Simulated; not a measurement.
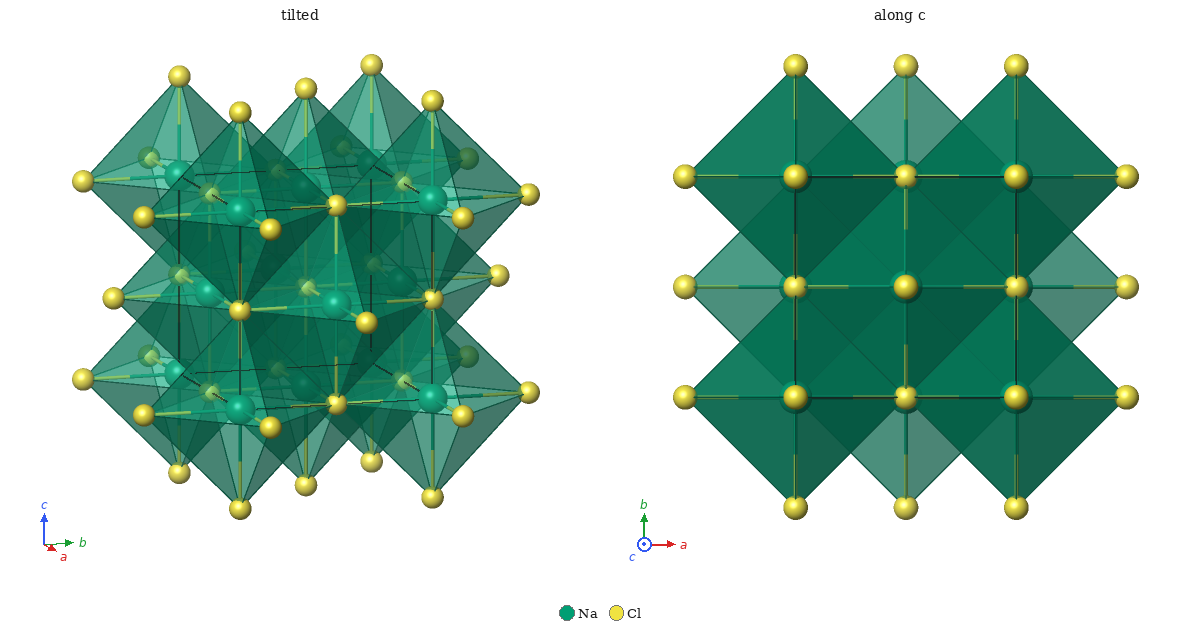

A polyhedral rendering, viewed slightly off an axis and along the c axis. The lines enclose the conventional unit cell; boundary atoms appear with their images. A few atoms beyond the faces are included.

NaCl, space group Fm-3m (No. 225), a = 5.61 Å, b = 5.61 Å, c = 5.61 Å, α = 90.00°, β = 90.00°, γ = 90.00°.

Results below were computed with G0W0 on r2SCAN, plane waves, PAW; the settings were E_cut = 500 eV, k-points about 0.49 Å⁻¹ apart, no spin polarisation.

> What is the electronic character?

An insulator with a GW gap of 8.39 eV on the k-mesh; by the Kohn–Sham levels that the GW step starts from, with a gap of 5.97 eV, direct.

Starting structure: a structure as deposited in the Crystallography Open Database. Earlier steps of the study may have refined or changed the cell and positions. It went into a calculation with the program.

Timing: the run behind this (2 atoms in its input) took 7.2 s (wall time) on 4 threads of AMD EPYC 7B13 (Zen 3), with a peak memory of 0.6 GiB. The host was shared, and the program was a development build.
